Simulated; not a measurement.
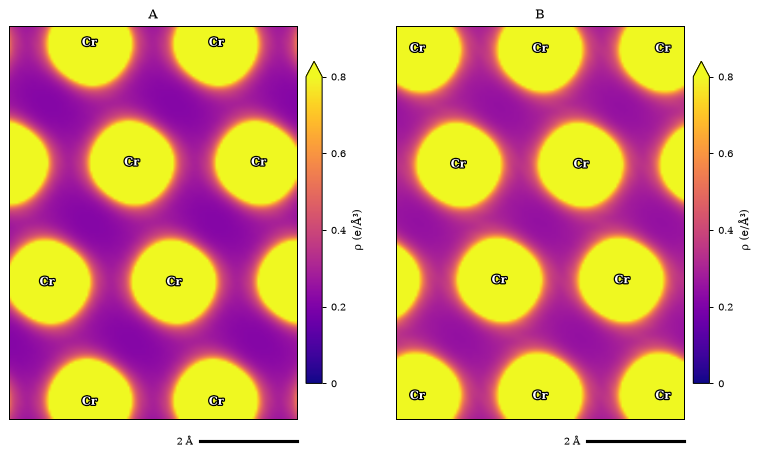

Cr. The valence electron density of two cells that differ in size, on the (100) plane of each (indices in the axes of the calculation cell), at one length scale and on one colour scale: A has 13.9 Å³ an atom and B 12.6.

These are results of Kohn-Sham DFT of a periodic cell, r2SCAN, built-in PAW, not measurements.

The larger cell:

```cif
data_structure
_symmetry_space_group_name_H-M 'P 1'
_symmetry_Int_Tables_number 1
_cell_length_a 2.6216
_cell_length_b 2.6216
_cell_length_c 2.6216
_cell_angle_alpha 109.471
_cell_angle_beta 109.471
_cell_angle_gamma 109.471
_cell_volume 13.87
loop_
_atom_site_label
_atom_site_type_symbol
_atom_site_fract_x
_atom_site_fract_y
_atom_site_fract_z
_atom_site_occupancy
Cr1 Cr 0.00000 0.00000 0.00000 1
```

The smaller cell: a = 2.536 Å, b = 2.536 Å, c = 2.536 Å, α = 109.47°, β = 109.47°, γ = 109.47°.

Question: What changes from the larger cell to the smaller?

Answer: From the larger cell to the smaller, the shortest Cr–Cr contact goes from 2.62 to 2.54 Å, and the density at its midpoint from 0.3 to 0.35 e/Å³; the pressure goes from −37 to −23 GPa.

Of two timed runs behind this (r2SCAN single point), the shorter took 4.8 s of wall time and the longer 7.1 s, on one thread of Intel Xeon at 2.3 GHz. Launch command: `dft run input.yaml --threads 1 --pin off --max-ram 3584MiB --backend cpu --events-out ev --progress --plain --runs-dir out`. The hosts were shared, so the times are rough. The program was a development build.
